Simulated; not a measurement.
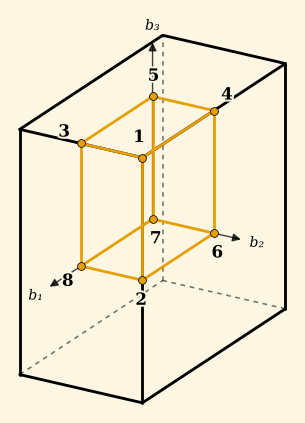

The first Brillouin zone of a primitive orthorhombic lattice (oP; extended symbol oP1) is drawn with its special points numbered. Crystal: GaAs, the input geometry of an electronic-structure calculation (not necessarily at equilibrium). Geometry calculated from the standardised cell; symmetry tolerance 0.002 Å.

a = 2.675 Å, b = 5.269 Å, c = 2.822 Å, α = 90.00°, β = 90.00°, γ = 90.00°.

Labels and path follow the convention of Hinuma et al. (2017), as computed by seekpath; the arrows show the directions of the reciprocal primitive vectors b₁, b₂, b₃, in which coordinates are given.

> Which special point is each number?

| no. | label | coordinates |
| --- | --- | --- |
| 1 | R | (1/2, 1/2, 1/2) |
| 2 | S | (1/2, 1/2, 0) |
| 3 | U | (1/2, 0, 1/2) |
| 4 | T | (0, 1/2, 1/2) |
| 5 | Z | (0, 0, 1/2) |
| 6 | Y | (0, 1/2, 0) |
| 7 | Γ | (0, 0, 0) |
| 8 | X | (1/2, 0, 0) |

Cost: the PBEsol single point behind this (2 atoms in its input) took 43 s (wall time) on one thread (processor not recorded). Launch command: `dft run input.yaml --threads 1 --pin off --max-ram 1228MiB --backend cpu --events-out ev --progress --plain --runs-dir out`. The program was a development build.
